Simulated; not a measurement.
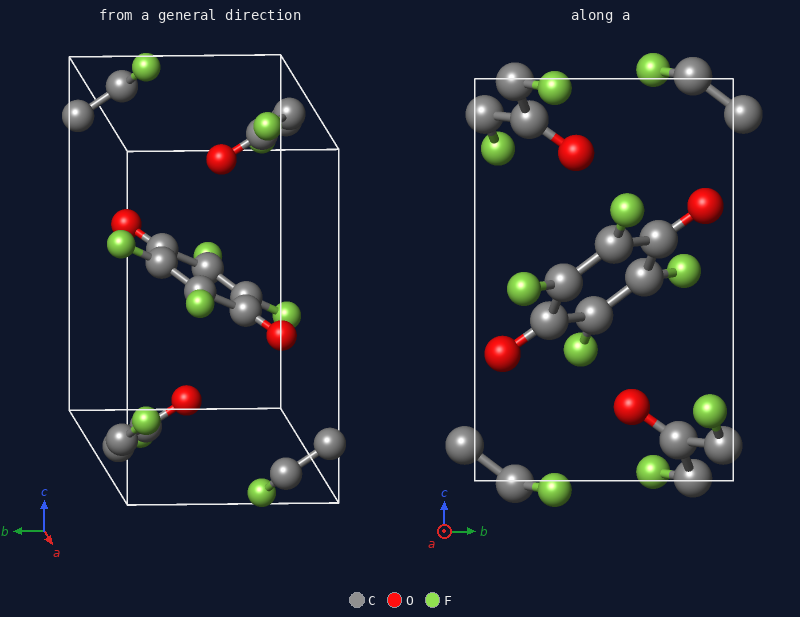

Shown here is a ball-and-stick view of the crystal, taken from a general direction and along the a axis. Atoms at the boundary of the conventional unit cell (the box) are drawn once for each face, edge or corner they touch.

Treated as bonds: C–C up to 1.76 Å, C–F up to 1.54 Å, C–O up to 1.65 Å (cut-off distances).

Question: Find the formula by counting the atoms in the cell.

Answer: C₃OF₂. The cell holds 12 C, 4 O, 8 F, counting shared atoms by their share.

Question: Identify the Bravais lattice.

Answer: Primitive monoclinic.

Question: What is O bonded to?

Answer: Each O has one C.

Question: Describe the environment of the F atoms.

Answer: Each F has one C.

Question: In how many dimensions do the bonds extend?

Answer: The bonds build separate C6O2F4 groups.

The initial geometry was a structure based on an entry of the Crystallography Open Database. The cell was then strained or its atoms displaced on purpose. It was set up as input for a calculation with the program.

The PBE+D3(BJ) fixed-volume relaxation behind this (24 atoms in its input) was stopped at its time limit after 2.8 min of wall time on 4 threads of Intel Xeon Platinum 8375C (Ice Lake). The host was shared with other jobs. The program was a development build.
